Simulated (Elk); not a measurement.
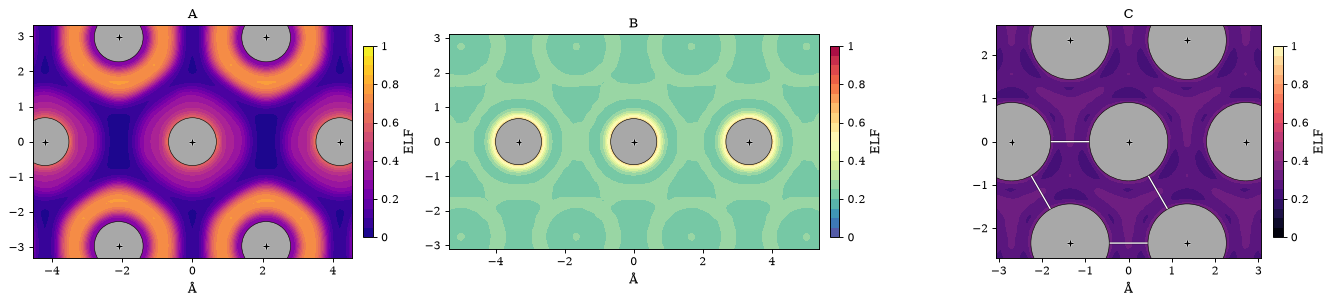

The electron localisation function of 3 systems, each on a plane through atoms (crosses mark nuclei in the plane; grey discs cover the cores).

Method: Elk 11.2.3 (patched build), Kohn-Sham DFT of a periodic cell, PBEsol, APW+lo converged.

System 1: TlI, the (011̄) plane of the conventional cell. Space group Pm-3m.

```
Tl I
1.0
     4.19800    0.00000    0.00000
     0.00000    4.19800    0.00000
     0.00000    0.00000    4.19800
Tl I
1 1
Direct
  0.00000 0.00000 0.00000
  0.50000 0.50000 0.50000
```

System 2: In, the (010) plane of the conventional cell. Space group P6₃/mmc; a cell that goes back to a database of computed crystals (as listed there, or changed since), not necessarily the ambient phase.

System 3: Ru, the (001) plane of the conventional cell. Space group P6₃/mmc.

```cif
data_structure
_symmetry_space_group_name_H-M 'P 1'
_symmetry_Int_Tables_number 1
_cell_length_a 2.7058
_cell_length_b 2.7058
_cell_length_c 4.2819
_cell_angle_alpha 90.000
_cell_angle_beta 90.000
_cell_angle_gamma 120.000
_cell_volume 27.15
loop_
_atom_site_label
_atom_site_type_symbol
_atom_site_fract_x
_atom_site_fract_y
_atom_site_fract_z
_atom_site_occupancy
Ru1 Ru 0.66667 0.33333 0.75000 1
Ru2 Ru 0.33333 0.66667 0.25000 1
```

Q: Match each panel to its system.

A: Panel A is system 1, TlI: the plane holds Tl and I. Tl–I (3.64 Å): the ELF peaks at about 0.75 in the valence shell of I, 1.3 Å from its nucleus, and drops to about 0.10 between the two atoms. Panel B is system 2, In: the plane holds In. In–In (3.34 Å): the ELF is about 0.25 at the midpoint; no shared electron pair shows on this line. Panel C is system 3, Ru: the plane holds Ru. Ru–Ru (2.71 Å): the ELF is about 0.30 at the midpoint (no shared electron pair shows on this line).

Cost: 3 timed runs behind this (PBEsol single point; inputs of 2 atoms) took 39 to 91 s of wall time each, on 2 to 4 threads of Intel Xeon 6975P-C (Granite Rapids) or Intel Xeon Platinum 8259CL (Skylake/Cascade Lake). Launch command of the longest: `OMP_NUM_THREADS=2 elk`. The hosts were shared, so the times are rough.
